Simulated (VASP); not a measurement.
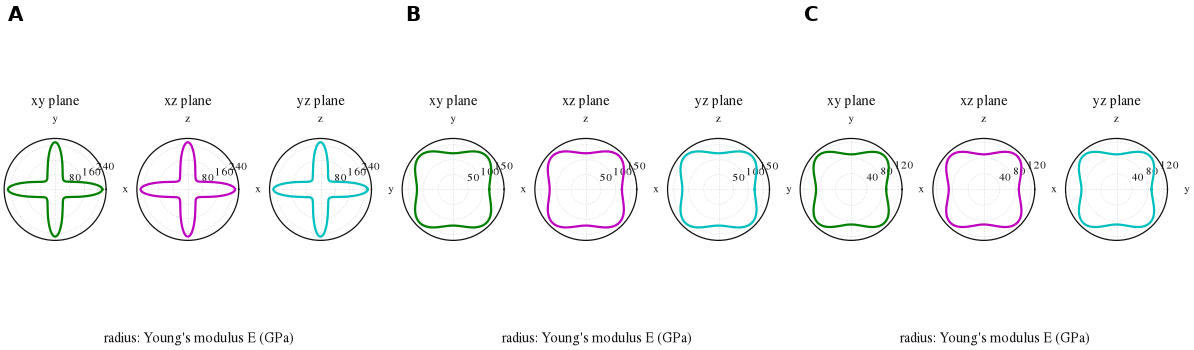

Each panel shows the Young's modulus as a function of direction in the xy, xz and yz planes for one of these solids: Cu₃N, Pm-3m (No. 221), 13.4 Å³/atom; Ge, Fd-3m (No. 227), 22.8 Å³/atom; Si, Fd-3m (No. 227), 20.1 Å³/atom.

Calculation (VASP 6.6.1): plane-wave DFT, no spin polarisation; elastic constants in Voigt order on the axes of the given cell. Level: PBEsol.

Q: Which panel belongs to which solid?

A: A is Cu₃N (E along x, y, z: 257, 257, 257 GPa); B is Si (E along x, y, z: 121, 121, 121 GPa); C is Ge (E along x, y, z: 89, 89, 89 GPa).

Time and hardware: 3 timed runs behind this (PBEsol elastic-constant) took 3.4 to 70 min of wall time each, on one MPI rank of Intel Xeon 6975P-C (Granite Rapids) or Intel Xeon Platinum 8488C (Sapphire Rapids). Shared hosts.
